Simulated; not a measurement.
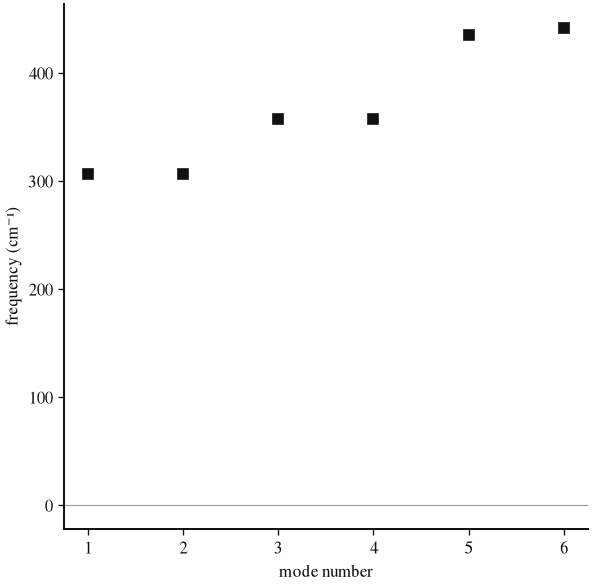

Calculation: harmonic phonon frequencies at the zone centre with atoms at rest in the given cell, without the long-range term of polar modes, the three translations left out, imaginary frequencies are negative; plane waves with PAW datasets, Γ-centred k mesh. Level: PBE with D3(BJ), no spin polarisation.

wave cutoff 420 eV; k mesh 12×12×12; occupations fixed; pressure 5 GPa; phonon method linear response.

Starting cell:
```cif
data_structure
_symmetry_space_group_name_H-M 'P 1'
_symmetry_Int_Tables_number 1
_cell_length_a 6.0265
_cell_length_b 6.0265
_cell_length_c 6.0265
_cell_angle_alpha 30.027
_cell_angle_beta 30.027
_cell_angle_gamma 30.027
_cell_volume 48.55
loop_
_atom_site_label
_atom_site_type_symbol
_atom_site_fract_x
_atom_site_fract_y
_atom_site_fract_z
_atom_site_occupancy
W1 W 0.99938 0.99938 0.99938 1
S1 S 0.75718 0.75718 0.75718 1
S2 S 0.57473 0.57473 0.57473 1
```

**Figure.** Zone-centre optical phonon frequencies (the three acoustic modes are left out) for WS₂, space group R3m (No. 160).

No frequency is imaginary, so the structure is stable to these displacements (zone-boundary modes weren't tested here). The highest mode lies at 441.8 cm⁻¹ (without the field of polar modes). The optical modes lie at 306.8 (×2), 357.9 (×2), 435.4, 441.8 cm⁻¹.

Keep in mind: a crossing between the sampled k points may be missed; gap may have closed between mesh points.

Input of the run:
```
crystal:
  lattice:
    - [1.5611314113, 0.9013196406, 5.7505754577]
    - [-1.5611314113, 0.9013196406, 5.7505754577]
    - [0.0, -1.8026392811, 5.7505754577]
  atoms:
    - { symbol: W, position: [-0.0006185604, -0.0006185604, -0.0006185604] }
    - { symbol: S, position: [0.7571847069, 0.7571847069, 0.7571847069] }
    - { symbol: S, position: [0.5747338535, 0.5747338535, 0.5747338535] }
basis:
  ecutwfc: 420
kpoints:
  mp_grid: { grid: [12, 12, 12] }
hamiltonian:
  xc: pbe
  dispersion: d3bj
scf:
  occupations: { method: fixed }
output:
  eigenvalues: true
phonons:
  method: dfpt
  dielectric: true
  rigid_motions: translations
  eigenvectors: true
```

Launched with:
```bash
dft run input.yaml --threads 1 --pin off --max-ram 3072MiB --backend cpu --events-out ev --progress --plain --runs-dir out
```

Timing: the PBE+D3(BJ) phonon run behind this needed 14 min of wall time on one thread of Arm Neoverse V1, with a peak memory of 1.7 GiB. The host was shared, and the program was a development build.
